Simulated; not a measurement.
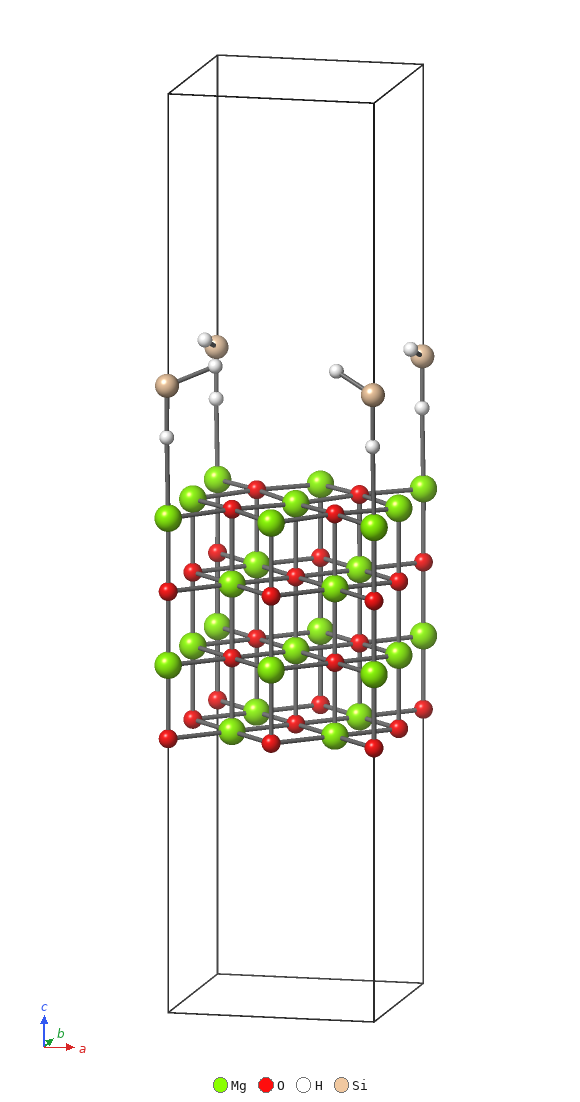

The structure above is drawn in ball-and-stick style and viewed from the side at a slight tilt. The outline marks the simulation cell.

Mg₁₆SiH₄O₁₆, a = 5.95 Å, b = 5.95 Å, c = 26.30 Å, α = 90.00°, β = 90.00°, γ = 90.00°.

Electronic-structure method: unnamed code, DFT PBE+D3(BJ), scalar-relativistic, plane waves, PAW. Parameters: a 420 eV plane-wave basis, a 3×3×1 sampling of the Brillouin zone, Gaussian smearing of 0.05 eV, no spin polarisation.

Question: What is the band gap, if any?

Answer: An insulator at this level, with a gap of 3.37 eV on the k-mesh (the true edges may lie between mesh points, so the gap can be somewhat smaller).

The cell started as a structure based on an entry of the Crystallography Open Database, from which, or from its relaxed cell, a slab was cut and an adsorbate added. The atoms were relaxed in a fixed cell with DFT PBE+D3(BJ), scalar-relativistic, plane waves, PAW, but for 16 held in place.

Cost: the PBE+D3(BJ) relaxation behind this (37 atoms in its input) needed 6.7 min of wall time on 4 threads of Intel Xeon at 2.5 GHz (Skylake/Cascade Lake), with a peak memory of 3 GiB. The host was shared, and the program was a development build.
